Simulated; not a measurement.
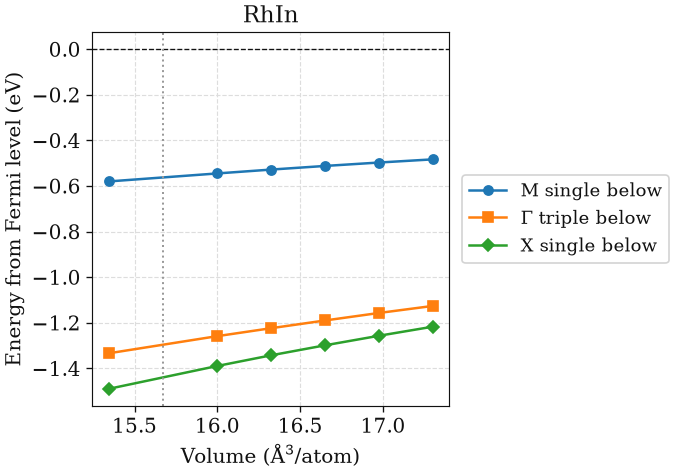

Levels at named k points against volume, from the Fermi level of each run. Each is named by its point, its degeneracy (spin aside) and its side of the Fermi level at the middle volume, where it is the nearest level on that side. One run is left out (dotted line).

System: CsCl-type RhIn, space group Pm-3m, 2 atoms in the cell. The cell is scaled at fixed shape and fractional positions; at the middle volume, cubic a = 3.196 Å. Level of theory: LDA, built-in PAW, no spin polarisation, no spin-orbit coupling, 8×8×8 k mesh, 420 eV cutoff, Fermi-Dirac smearing of 0.05 eV.

| volume | M single below (eV) | Γ triple below (eV) | X single below (eV) |
| --- | --- | --- | --- |
| 15.34 Å³/atom | −0.58 | −1.33 | −1.49 |
| 16.00 Å³/atom | −0.55 | −1.26 | −1.39 |
| 16.32 Å³/atom | −0.53 | −1.22 | −1.34 |
| 16.65 Å³/atom | −0.51 | −1.19 | −1.30 |
| 16.98 Å³/atom | −0.50 | −1.16 | −1.26 |
| 17.30 Å³/atom | −0.48 | −1.13 | −1.22 |

> Estimate the levels at 15.67 Å³/atom.

Fits against the logarithm of the volume give −0.56 eV for M single below, −1.30 eV for Γ triple below and −1.44 eV for X single below. The run gives −0.56, −1.30 and −1.44 eV; the largest miss is under 0.01 eV.

Spin-orbit coupling is left out, which matters for In. The PAW data sets were made with another functional. The Fermi level is that of this mesh and smearing. The pressure runs from 6 to −14 GPa along the series.

Time and hardware: 7 timed runs behind this (LDA single point; inputs of 2 atoms) took 2.5 to 4.5 s of wall time each (median 3.6 s), on 2 threads of Intel Xeon at 2.5 GHz (Skylake/Cascade Lake). Launch command: `dft run input.yaml --threads 2 --pin off --max-ram 5632MiB --backend cpu --events-out ev --progress --plain --runs-dir out`. The hosts were shared, so the times are rough. The program was a development build.
